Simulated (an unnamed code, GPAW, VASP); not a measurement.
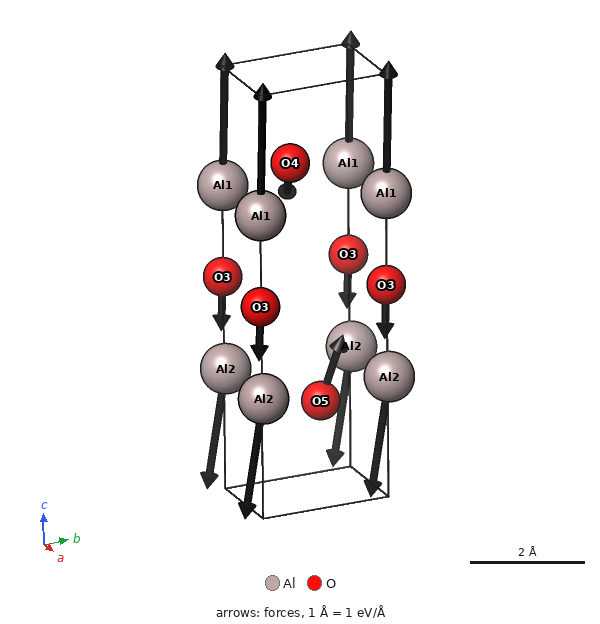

Al₂O₃ (5 atoms) with its atoms moved off their places at random, by some hundredths of an ångström. The arrows are the forces from the unnamed code (unnamed-code PAW). The parent cell is a structure listed in the Materials Project. It needn't be the stable form of this composition.

```
Al O
1.0
     3.01748    0.00000    0.00000
    -1.50874    2.61322    0.00000
     0.00000    0.00000    7.57464
Al O
2 3
Direct
  0.00098 0.99982 0.71707
  0.00858 0.00974 0.28346
  0.00013 0.99387 0.50134
  0.68815 0.33219 0.80150
  0.32909 0.66704 0.19627
```

The same cell was run in three programs or potential sets. Alike in all runs: functional PBE; k mesh 10 × 10 × 4 on the run's cell of 5 atoms; occupations fermi-dirac, width 0.05 eV; no spin polarisation; no spin-orbit coupling. The table gives the size of the force on four of the five atoms, with the net force on the cell removed.

| program | force on Al1 (eV/Å) | force on Al2 (eV/Å) | force on O4 (eV/Å) | force on O5 (eV/Å) |
| --- | --- | --- | --- | --- |
| unnamed code (unnamed-code PAW) | 2.259 | 1.818 | 0.995 | 0.996 |
| VASP (PBE potentials, release 64 Al, O) | 2.322 | 1.873 | 1.006 | 1.004 |
| GPAW (PAW data 1.2.1) | ? | ? | ? | ? |

Question: What does GPAW (PAW data 1.2.1) give?

Answer: 2.540 eV/Å on Al1, 2.063 eV/Å on Al2, 0.970 eV/Å on O4 and 0.908 eV/Å on O5. The medians of the other rows are 2.290, 1.846, 1.001, 1.000 eV/Å.

Question: How well do the programs agree?

Answer: The force on Al1, the largest, spans 2.259 to 2.540 eV/Å. Against the median force vectors, the rows deviate by 0.038 eV/Å rms as a rule, and GPAW (PAW data 1.2.1) most, by 0.149 eV/Å. With one functional throughout, the spread comes from potentials, basis sets and numerical settings. Deviations count direction as well as size.

Time and hardware:

- unnamed code: 22 s of wall time on 2 threads of an Intel Xeon at 2.5 GHz (Skylake/Cascade Lake), started by `dft run input.yaml --threads 2 --pin off --max-ram 5120MiB --backend cpu --events-out ev --progress --plain --runs-dir out`.
- VASP: 1 core of an AMD EPYC 7R43 (Zen 3), started by `mpirun -np 1 vasp_std > vasp.out`.
- GPAW: 1 thread of an Arm Neoverse V2, started by `OMP_NUM_THREADS=1 python run.py`.

Timed once on a shared host, so it is rough. A time includes anything else that the run computed. The unnamed code was a development build.
